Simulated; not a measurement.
A structure file:

```
CELL_PARAMETERS angstrom
4.54535 0.00000 0.00000
0.00000 5.51962 0.00000
0.00000 0.00000 4.90920
ATOMIC_POSITIONS crystal
Ti 0.50000 0.67299 0.75000
Ti 0.00000 0.82701 0.25000
Ti 0.50000 0.32701 0.25000
Ti 0.00000 0.17299 0.75000
O 0.72855 0.61828 0.08135
O 0.22855 0.88172 0.91865
O 0.77145 0.88172 0.58135
O 0.27145 0.61828 0.41865
O 0.72855 0.38172 0.58135
O 0.22855 0.11828 0.41865
O 0.77145 0.11828 0.08135
O 0.27145 0.38172 0.91865
```

**Say what kind of structure these coordinates give.**

Formula: TiO₂. The symmetry is that of Pbcn (No. 60), on a primitive orthorhombic lattice. Atoms per cell: 12 (4 Ti, 8 O). The polyhedra are TiO6 octahedra; they share corners and edges. Around each Ti lie six O in a distorted octahedral arrangement at 1.88 to 2.09 Å. About every O there are three Ti at 1.88 to 2.09 Å. Some metal-metal contacts may not be counted. The bonds build a three-dimensional framework.

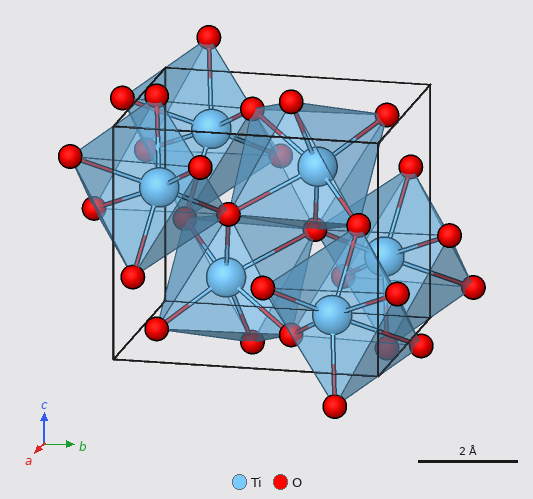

Drawn in the polyhedral manner and seen slightly off an axis. The frame is the conventional unit cell; atoms at its boundary are shown with their periodic copies. Some neighbours outside the box are added. Colours: titanium blue, oxygen red.

Starting structure: a structure listed in the Materials Project. Earlier steps of the study may have refined or changed the cell and positions. The program was used for an electronic-structure calculation on it.

At this level of theory the cell isn't at rest (compressed, at 4 GPa), so its distances can differ from those at equilibrium, the more so the softer the solid.

Run time: a run of the calculation behind this (12 atoms in its input) took 21 s (wall time) on one thread of Intel Xeon Platinum 8488C (Sapphire Rapids). The command was `dft run input.yaml --threads 1 --pin off --max-ram 2560MiB --backend cpu --events-out ev --progress --plain --runs-dir out`. The host was shared, and the program was a development build.
